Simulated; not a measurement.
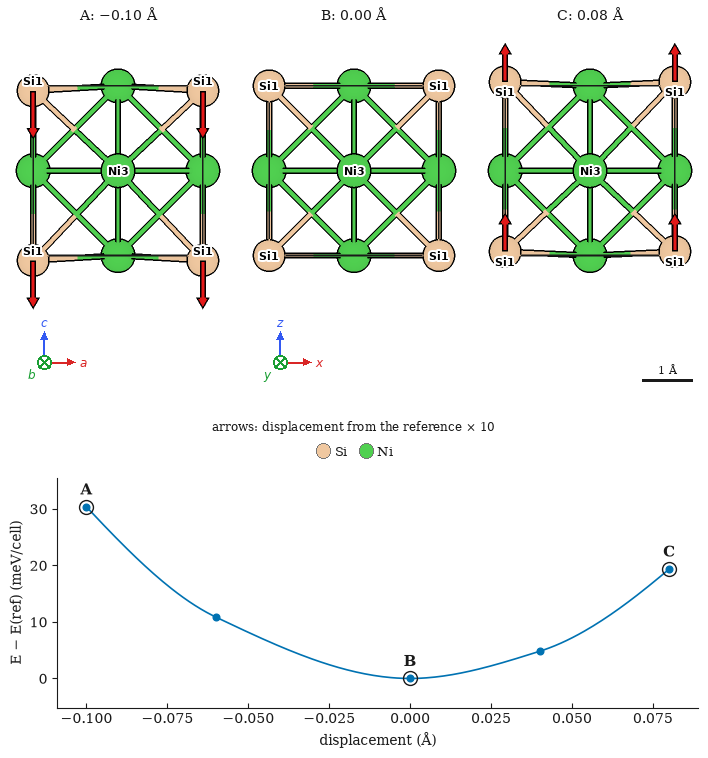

A scan of solid SiNi$_{3}$ (Pm-3m): the Si atom (one in each cell of 4 atoms) is moved along Cartesian [0 0 1], all else fixed. The lettered frames are marked on the plot. The picture is a ball-and-stick view of the cell of the calculation, seen along the b axis. Red arrows: displacements from the reference.

Level of theory: DFT PBEsol, scalar-relativistic, plane waves, PAW. Settings: plane-wave cutoff 420 eV; k-point mesh 14 × 14 × 14; occupations gaussian; smearing width 0.15 eV; no spin polarisation. Energies (free energies at the smearing named) are counted from the relaxed crystal.

Question: What does the scan show?

Answer: Of the computed points the lowest is at the displacement 0.00 Å, 0.0 meV/cell. The curvature at zero is about 6.1 eV/Å². At the highest point the shortest interatomic distance is 2.38 Å, against 2.45 Å in the reference. The distortion takes the space group from Pm-3m to P4mm.

Limits of the set-up: an element that often carries a moment was run without spin polarisation.

Timing: 5 of the runs behind this (PBEsol single point; inputs of 4 atoms) took 14 to 32 s of wall time each (median 31 s), on one thread of Intel Xeon Platinum 8259CL (Skylake/Cascade Lake). The hosts were shared, and the program was a development build.
